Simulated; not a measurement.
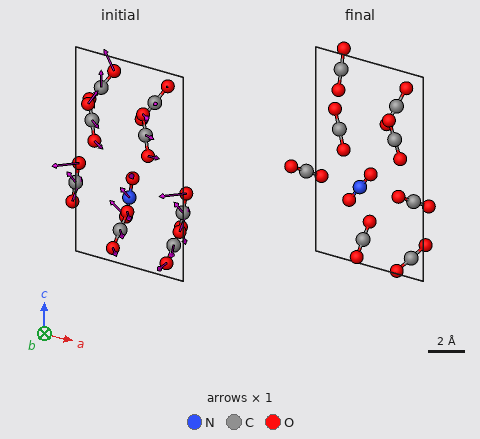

The structure of a defect cell of composition C7NO16 (cell charge +1) before (left) and after (right) a relaxation, at one scale. The purple arrows give the displacements, at their true length.

The picture is a ball-and-stick view of the cell of the calculation, reduced to other axes, seen along the b axis. Lengths and directions refer to the drawn axes.

All numbers below come from DFT, PBE, plane-wave PAW, default files, scalar-relativistic. Settings: plane-wave cutoff 420 eV; k-point mesh 3 × 3 × 3; occupations fermi dirac; smearing width 0.01 eV; no spin polarisation; atoms relaxed in a fixed cell; force threshold 0.03 eV/Å; at most 40 steps.

**Summarise the run.**

The largest move is that of an O atom, 1.74 Å roughly along [−3 −3 −1]. Largest moves by element: O 1.74 Å, C 1.09 Å, N 0.91 Å. The cell stays as it was. Among the contacts that change: N–O 1.179 → 1.125 Å, C–O 1.179 → 1.165 Å. Over 28 accepted moves (31 points after the start) the energy falls by 1.031 eV per cell of the calculation. The largest force component goes from 3.9 to 0.026 eV/Å. The line search rejected the trial step at point 10 of the run, counted from 0. 2 steps only repeated the SCF at the same geometry. The run took 33 min on 1 thread of Arm Neoverse V1 (shared host), peak memory 1 GiB.

Limits of the set-up: the periodic images lie only 6.7 Å apart, so the values are limited by the cell's size; the cell is charged, on a uniform background, and energies carry no finite-size correction.
